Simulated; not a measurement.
Consider this structure.

```
CELL_PARAMETERS angstrom
2.91940 0.00000 0.00000
-1.45970 2.52827 0.00000
0.00000 0.00000 4.71300
ATOMIC_POSITIONS crystal
Ti 0.66667 0.33333 0.27874
Ti 0.33333 0.66667 0.72126
O 0.00000 0.00000 0.00000
```

Question: What would you see if this were drawn?

Answer: The material is Ti2O. The lattice is primitive hexagonal and the space group P-3m1 (No. 164). There are 3 atoms in the cell: 2 Ti, 1 O.

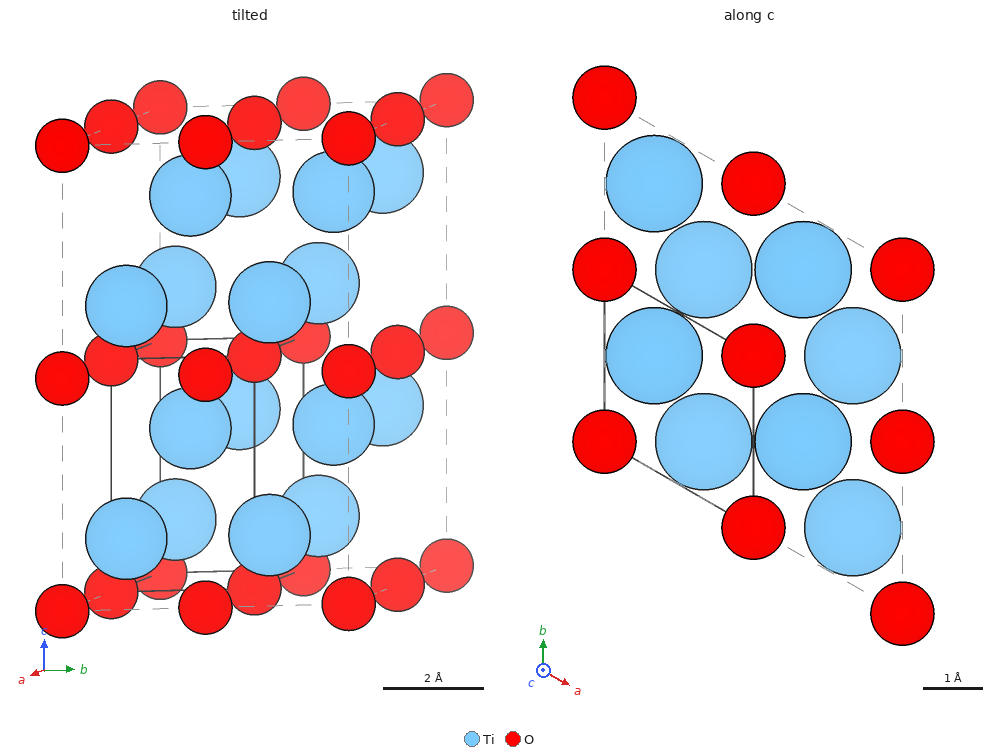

An orthographic spheres-only view of the structure, slightly off an axis and along the c axis. The picture spans 2×2×2 cells, one conventional unit cell being drawn with solid lines. Colours: titanium blue, oxygen red.

It derives from a structure as deposited in the Crystallography Open Database. Earlier steps of the study, as a rule a relaxation of our own, may have changed the cell and positions, so they can lie some per cent off the listed ones. The program was used for an electronic-structure calculation on it.

At this level of theory the run's own cell isn't at rest (compressed, at 9 GPa and force components up to 1.1 eV/Å), so its distances can differ from those at equilibrium, the more so the softer the solid.

Timing: the r2SCAN single point behind this (3 atoms in its input) needed 99 s of wall time on one thread of Arm Neoverse V2, with a peak memory of 1.2 GiB. The command was `dft run input.yaml --threads 1 --pin off --max-ram 2560MiB --backend cpu --events-out ev --progress --plain --runs-dir out`. The host was shared, so the time is rough. The program was a development build.
